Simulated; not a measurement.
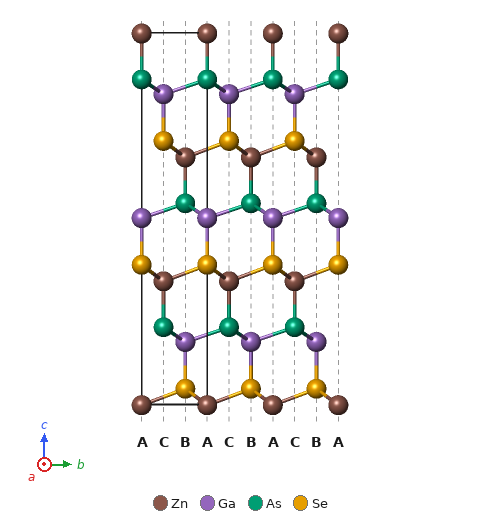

The picture looks along a close-packed row of the hexagonal mesh; c points upwards. The dashed lines mark the three columns A (0, 0), B (1/3, 2/3) and C (2/3, 1/3). The sequence starts with the first layer at or above the cell's origin.

The compound is ZnGaAsSe, taken as the input geometry of an electronic-structure calculation (not necessarily at equilibrium).

Q: List the layers of one repeat.

A: Se(B) – Ga(B) – As(C) – Zn(C) – Se(A) – Ga(A) – As(B) – Zn(B) – Se(C) – Ga(C) – As(A) – Zn(A) (twelve layers in 19.92 Å).

Heights of the layers:

```tsv
layer	atoms (column)	height (Å)	to next (Å)
1	Se(B)	0.84	2.51
2	Ga(B)	3.35	0.79
3	As(C)	4.14	2.46
4	Zn(C)	6.60	0.88
5	Se(A)	7.49	2.51
6	Ga(A)	9.99	0.79
7	As(B)	10.78	2.46
8	Zn(B)	13.24	0.88
9	Se(C)	14.13	2.51
10	Ga(C)	16.63	0.79
11	As(A)	17.42	2.46
12	Zn(A)	19.88	0.88
```

The PBE single point behind this (4 atoms in its input) was stopped at its time limit after 50 s of wall time on one thread (processor not recorded). The program was a development build.
